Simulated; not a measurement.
Band-structure calculation, with input and output: ZrO2

The run: band-structure calculation of ZrO2 (P4₂/nmc, 6 atoms in the cell). Method and program: DFT, PBEsol, all-electron LAPW, scalar-relativistic, no spin polarisation.

The structure derives from an entry of the Crystallography Open Database. It belongs to a series of runs on one base structure; here: equal xx and yy strain of -1 %.

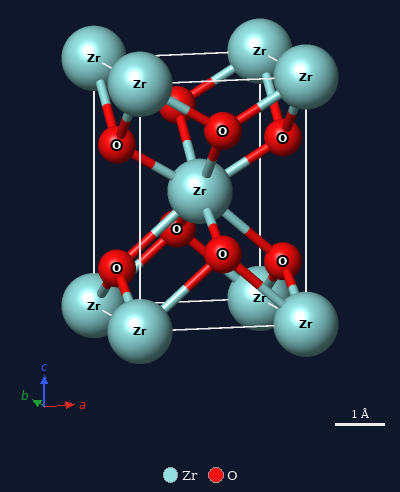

**Figure 1.** The input geometry (ball-and-stick view of the cell of the calculation, seen slightly off an axis).

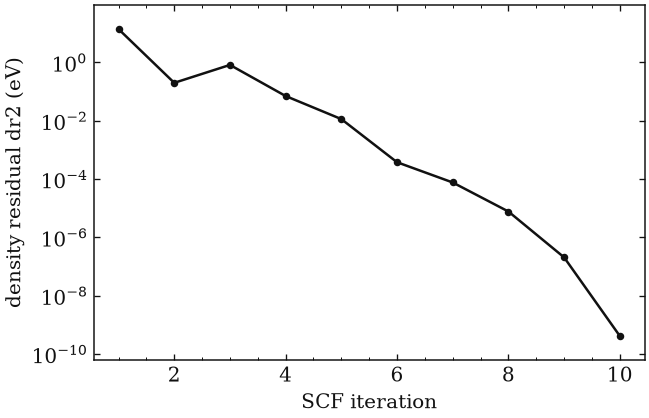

**Figure 2.** Convergence of the self-consistent field: density residual dr2 against the SCF iteration. The residual comes down, with one marked jump up, by a factor of about 4, at step 3.

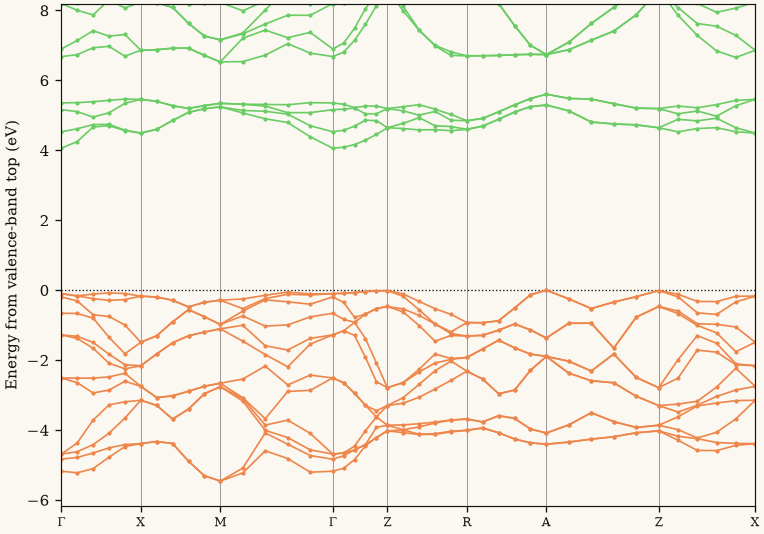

**Figure 3.** Band structure along Γ–X–M–Γ–Z–R–A–Z–X, with energies from the valence-band top. There is a gap of 4.06 eV on this path, indirect, from A to Γ.

These pictures come from the run below.

**Input file**
```yaml
crystal:
  lattice:
    - [3.560139, 0.0, 0.0]
    - [0.0, 3.560139, 0.0]
    - [0.0, 0.0, 5.177]
  atoms:
    - { symbol: Zr, position: [0.0, 0.0, 0.0] }
    - { symbol: Zr, position: [0.5, 0.5, 0.5] }
    - { symbol: O, position: [0.0, 0.5, 0.203] }
    - { symbol: O, position: [0.0, 0.5, 0.703] }
    - { symbol: O, position: [0.5, 0.0, 0.297] }
    - { symbol: O, position: [0.5, 0.0, 0.797] }
kpoints:
  mp_grid: { grid: [6, 6, 4] }
  band_path:
    path:
      - [0.0, 0.0, 0.0]
      - [0.0, 0.5, 0.0]
      - [0.5, 0.5, 0.0]
      - [0.0, 0.0, 0.0]
      - [0.0, 0.0, 0.5]
      - [0.0, 0.5, 0.5]
      - [0.5, 0.5, 0.5]
      - [0.0, 0.0, 0.5]
      - [0.0, 0.5, 0.0]
    npoints: 5
scf:
  occupations: { method: fermi_dirac, width: 0.01 }
hamiltonian:
  xc: pbesol
  pseudopotentials: { kind: all_electron, lapw: { basis_error: 0.0005 } }
output:
  forces: true
  stress: true
  eigenvalues: true
```

Run as:
```bash
dft run input.yaml --threads 2 --pin off --max-ram 8192MiB --backend cpu --events-out ev --progress --plain --runs-dir out
```

**Log**
```
LAPW: plane waves up to 10.038 Å⁻¹, error target 5.0e-4 eV per atom; small_component_spin mean_spin; O in spheres of 0.974 Å, 8 of its electrons in bands, Dirac shells []; Zr in spheres of 1.093 Å, 30 of its electrons in bands, Dirac shells [] (how accurate: hamiltonian.pseudopotentials.lapw.basis_error, Limitations)
Engine: dft, x86_64-unknown-linux-gnu
Pseudopotentials: kind: all_electron
Pseudopotential: Zr, LAPW, valence charge 30, lapw/all_electron/scalar/gaussian/Zr, Koelling and Harmon's equation, gaussian nucleus
Pseudopotential: O, LAPW, valence charge 8, lapw/all_electron/scalar/gaussian/O, Koelling and Harmon's equation, gaussian nucleus
Functional definition: PBEsol
  exchange = pbesol_x
  correlation = pbesol_c
Crystal: 6 atoms, lattice volume = 65.616 Å³
Basis set: ecut = 383.9003727077423 eV, 1109 PW (Γ), exchange–correlation at level 2
Bands: 56, of which v1, the nominal top of the filled ones, is band 46 counted from 1 (45 counted from 0)
Symmetry: 16 space group operations
Space group: P42/nmc (ITA 137), of the structure as read, at distance tolerance 4.0e-5 Å
k-points: 30 of 144
Non-local potential: Zr, projectors of the file, none
Non-local potential: O, projectors of the file, none
Initial density: superposition of atomic densities (chi_scale 0.1, normalization cell, long waves kept (reshape's long-wave potential 0.00 eV rms))
Initial wavefunctions: plane waves of lowest kinetic energy (no species holds an atomic orbital)
Functional: x = pbesol(κ = 0.804, μ = 0.12345679012345678), c = pbesol(β = 0.046)
iter 1 solved again at ethr=1.51e-2 eV; its pass at ethr=1.00e-1 eV (dr2=1.39e1 eV) is discarded
SCF iter   1: F=—  HF=-203929.532779 eV  |F-HF|=—  |Δ(HF+E_count)|=         —  Δρ=1.36e-1  dr2=1.39e1  ethr=1.51e-2  ⟨swp⟩=2.0  Hψ=10695  notcnv=0
preconditioner: auto → Resta (q_TF=auto, 2.886 Å⁻¹)  ε∞=3.4  [insulator: Δε(μ)=7.349 eV  Ē_g=19.517 eV  σ=0.010 eV  W_gap=1.00  n_scr=28 (ndim 8)  ℏωp=30.4 eV  f_vac=0.003  D(μ)=0.00/eV (n_scr^D=0)  ε∞_Penn≈3.4]
iter 2 solved again at ethr=2.17e-4 eV; its pass at ethr=1.51e-2 eV (dr2=2.00e-1 eV) is discarded
SCF iter   2: F=—  HF=-203922.560030 eV  |F-HF|=—  |Δ(HF+E_count)|=    6.97e0  Δρ=2.51e-2  dr2=2.00e-1  ethr=2.17e-4  ⟨swp⟩=2.3  Hψ=8620  notcnv=0
SCF iter   3: F=—  HF=-203921.895655 eV  |F-HF|=—  |Δ(HF+E_count)|=   6.64e-1  Δρ=3.18e-2  dr2=8.22e-1  ethr=2.17e-4  ⟨swp⟩=3.0  Hψ=5762  notcnv=0
SCF iter   4: F=—  HF=-203921.820037 eV  |F-HF|=—  |Δ(HF+E_count)|=         —  Δρ=9.75e-3  dr2=7.05e-2  ethr=2.17e-4  ⟨swp⟩=3.0  Hψ=5630  notcnv=0
the basis was enlarged: its passes take 599.7 KiB over the memory plan, 2 of 2 planned eigensolver slots
SCF iter   5: F=—  HF=-203921.782413 eV  |F-HF|=—  |Δ(HF+E_count)|=   3.76e-2  Δρ=4.08e-3  dr2=1.14e-2  ethr=7.66e-5  ⟨swp⟩=2.9  Hψ=5194  notcnv=0
SCF iter   6: F=—  HF=-203921.773951 eV  |F-HF|=—  |Δ(HF+E_count)|=   8.46e-3  Δρ=6.01e-4  dr2=3.78e-4  ethr=1.24e-5  ⟨swp⟩=2.2  Hψ=5111  notcnv=0
SCF iter   7: F=—  HF=-203921.774103 eV  |F-HF|=—  |Δ(HF+E_count)|=   1.53e-4  Δρ=2.78e-4  dr2=7.63e-5  ethr=4.11e-7  ⟨swp⟩=3.0  Hψ=4914  notcnv=0
SCF iter   8: F=—  HF=-203921.774112 eV  |F-HF|=—  |Δ(HF+E_count)|=   8.53e-6  Δρ=9.20e-5  dr2=7.70e-6  ethr=8.30e-8  ⟨swp⟩=3.0  Hψ=4879  notcnv=0
SCF iter   9: F=—  HF=-203921.774111 eV  |F-HF|=—  |Δ(HF+E_count)|=   4.12e-7  Δρ=1.55e-5  dr2=2.06e-7  ethr=8.37e-9  ⟨swp⟩=3.0  Hψ=4851  notcnv=0
SCF iter  10: F=-203921.774111 eV  HF=-203921.774111 eV  |F-HF|=2.04e-10  |Δ(HF+E_count)|=   5.86e-8  Δρ=9.16e-7  dr2=4.15e-10  ethr=2.24e-10  ⟨swp⟩=2.7  Hψ=4833  notcnv=0
SCF 1 converged in 10 iterations: F = -203921.774111 eV  dr2 = 4.15e-10
NSCF: frozen V_eff on 41 k-points
SCF converged after 10 iterations
Free energy (F): -203921.774111 eV
Harris-Foulkes:  -203921.774111 eV  (|F-HF|=2.04e-10)
Internal energy: -203921.774111 eV  (E = F + TS)
E sigma→0 (E₀):  -203921.774111 eV
Fermi energy:    14.823473 eV
--- Per-component energies (eV) ---
  E_band       = -12166.737274
  E_kinetic    = 210332.820886
  E_xc         = -7018.285541
  E_electrostatic = -407236.309456  (all electrons and nuclei)
  E_smearing   = -0.000000  (= −TS)
  E_closure    = 0.000000  (closes the sum)
  E_atoms      = -203864.246516  (free atoms, spherical and without spin; not in F)
  Σ components = -203921.774111   (vs F -203921.774111, Δ=0.00e0)
  Basis errors (estimates in eV, not in F): energy 2.4e-4 per atom: plane waves 2.1e-4 (1.2e-4 summed), levels above the bands 0.0e0, relativity 4.2e-8, radial functions 2.5e-5, core shells 1.9e-10; eigenvalues (radial functions only) 3.7e-6; not estimated: angular momenta, meshes, grids; target (lapw.basis_error) 5.0e-4; muffin-tin radii O 0.974 Å, Zr 1.093 Å
--- Forces (eV/Å), atoms counted from 1 ---
  atom   1  Zr     0.00000000     0.00000000    -0.00000000
  atom   2  Zr     0.00000000     0.00000000     0.00000000
  atom   3  O      0.00000000     0.00000000     0.00607286
  atom   4  O      0.00000000     0.00000000     0.00607286
  atom   5  O      0.00000000     0.00000000    -0.00607286
  atom   6  O      0.00000000     0.00000000    -0.00607286
  max |Σ_I F_I| component: 4.34e-19 eV/Å
--- Stress (GPa, compression-positive) ---
        4.194811       0.000000       0.000000
        0.000000       4.194811       0.000000
        0.000000       0.000000       1.107513
  P = ⅓ Tr σ = 3.1657 GPa (31.657 kbar)
--- Band table (eV; the first three rows and the last of 30) ---
  k-point 0: bands = ["-488.9899", "-488.9899", "-488.9899", "-488.9899", "-383.9494", "-383.9494", "-297.0793", "-297.0793", "-297.0767", "-297.0767", "-297.0767", "-297.0767", "-154.5257", "-154.5257", "-154.5236", "-154.5236", "-154.5123", "-154.5123", "-154.5123", "-154.5123", "-154.5092", "-154.5092", "-34.3877", "-34.3253", "-13.0885", "-12.4738", "-12.4738", "-12.3291", "-12.3033", "-12.3033", "-4.8323", "-3.5120", "-2.7726", "-2.4935", "7.6110", "7.9555", "8.1008", "8.1008", "10.2787", "10.2787", "11.5094", "11.5094", "12.1288", "12.5955", "12.6898", "12.6898", "16.8496", "17.3196", "17.9498", "18.1445", "19.4703", "19.6871", "20.9838", "20.9838", "22.7908", "22.7908"]
  k-point 1: bands = ["-488.9899", "-488.9899", "-488.9899", "-488.9899", "-383.9494", "-383.9494", "-297.0793", "-297.0793", "-297.0767", "-297.0767", "-297.0767", "-297.0767", "-154.5257", "-154.5257", "-154.5236", "-154.5236", "-154.5123", "-154.5123", "-154.5123", "-154.5123", "-154.5092", "-154.5092", "-34.3786", "-34.3345", "-12.9911", "-12.4569", "-12.4493", "-12.4493", "-12.3285", "-12.3285", "-4.5458", "-3.3784", "-3.1093", "-2.6527", "8.1252", "8.2895", "8.2895", "8.5325", "9.6692", "9.6692", "11.1936", "11.7233", "11.9916", "11.9916", "12.7336", "12.7336", "17.0111", "17.5615", "17.9198", "18.0344", "20.1532", "20.5504", "21.0820", "21.0820", "22.3587", "22.3587"]
  k-point 2: bands = ["-488.9899", "-488.9899", "-488.9899", "-488.9899", "-383.9494", "-383.9494", "-297.0793", "-297.0793", "-297.0767", "-297.0767", "-297.0767", "-297.0767", "-154.5257", "-154.5257", "-154.5236", "-154.5236", "-154.5123", "-154.5123", "-154.5123", "-154.5123", "-154.5092", "-154.5092", "-34.3566", "-34.3566", "-12.7389", "-12.7389", "-12.3939", "-12.3939", "-12.3845", "-12.3845", "-3.8472", "-3.8472", "-3.0325", "-3.0325", "8.7653", "8.7653", "8.9267", "8.9267", "9.4891", "9.4891", "10.0007", "10.0007", "12.3221", "12.3221", "12.7766", "12.7766", "17.4347", "17.4347", "17.9819", "17.9819", "21.3866", "21.3866", "21.5146", "21.5146", "21.7388", "21.7388"]
  k-point 29: bands = ["-488.9899", "-488.9899", "-488.9899", "-488.9899", "-383.9494", "-383.9494", "-297.0793", "-297.0793", "-297.0767", "-297.0767", "-297.0767", "-297.0767", "-154.5257", "-154.5257", "-154.5236", "-154.5236", "-154.5123", "-154.5123", "-154.5123", "-154.5123", "-154.5092", "-154.5092", "-34.3168", "-34.3168", "-12.8802", "-12.8802", "-12.8802", "-12.8802", "-12.4863", "-12.4863", "-2.9417", "-2.9417", "-2.9417", "-2.9417", "8.3834", "8.3834", "8.7040", "8.7040", "10.8938", "10.8938", "10.8938", "10.8938", "11.4211", "11.4211", "12.7874", "12.7874", "18.0849", "18.0849", "18.3937", "18.3937", "19.5270", "19.5270", "19.5270", "19.5270", "21.1727", "21.1727"]
```

**Results in brief**

- outcome: converged
- space group (tolerance 0.01 Å): P4₂/nmc (137)
- electrons in bands: 92
- free energy: −203921.7741 eV
- Fermi energy: 14.823 eV
- gap on the k-point mesh: 4.06 eV
- pressure: 3.17 GPa
- largest force (length of the vector): 0.006 eV/Å
- hardware: 2 threads of Intel Xeon (Granite Rapids), 64 GiB of memory available, shared host
- wall time: 17 s (CPU time 33 s)
- peak memory: 0.59 GiB
